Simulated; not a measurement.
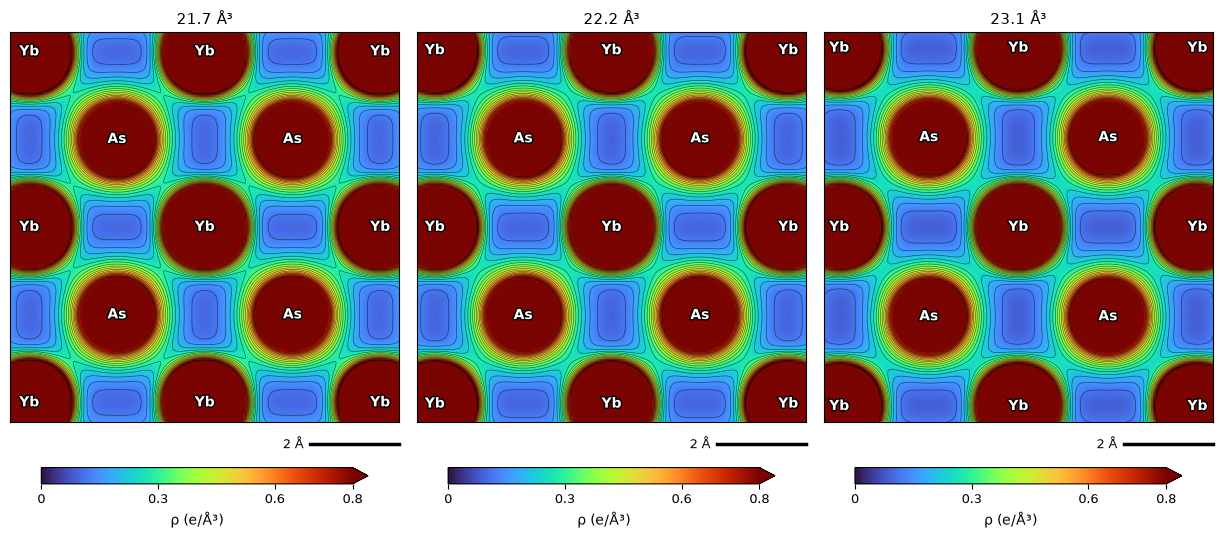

YbAs. The valence charge density (pseudo) of cells scaled evenly to different volumes (given per atom above each panel), on the (101) plane of each (indices in the axes of the cell below), at one length scale and on one colour scale.

No Hubbard U on the f states and no spin–orbit coupling; the program warned that a starting moment wasn't kept; spin-polarised, but the moments vanished.

Theory: Kohn-Sham DFT of a periodic cell, PBE, built-in PAW.

In a PAW calculation such maps are meaningful between the atoms, not at the nuclei.

The largest cell:

```yaml
crystal:
  lattice:
    - [0.00000, 2.84900, 2.84900]
    - [2.84900, 0.00000, 2.84900]
    - [2.84900, 2.84900, 0.00000]
  atoms:
    - { symbol: Yb, position: [0.00000, 0.00000, 0.00000] }
    - { symbol: As, position: [0.50000, 0.50000, 0.50000] }
```

| volume (Å³/atom) | Yb–As contact in the plane (Å) | ρ at its midpoint (e/Å³) | pressure (GPa) | 
| --- | --- | --- | --- |
| 21.74 | 2.791 | 0.284 | 8.7 | 
| 22.20 | 2.810 | 0.275 | 6.9 | 
| 22.66 | 2.830 | ? | ? | 
| 23.12 | 2.849 | 0.259 | 3.7 | 

Q: What values belong in the row with question marks?

A: Over the known rows ln ρ falls by 1.58 per Å of Yb–As distance (a least-squares line), which gives 0.267 e/Å³ at 2.830 Å; the calculation gives 0.267 e/Å³. For the pressure, a straight line in volume between the neighbouring rows gives 5.3 GPa; the calculation gives 5.2.

Timing: 4 timed runs behind this (PBE single point; inputs of 2 atoms) took 5.5 to 6.2 s of wall time each, on one thread of Intel Xeon at 2.3 GHz. Launch command: `dft run input.yaml --threads 1 --pin off --max-ram 3584MiB --backend cpu --events-out ev --progress --plain --runs-dir out`. The hosts were shared, so the times are rough. The program was a development build.
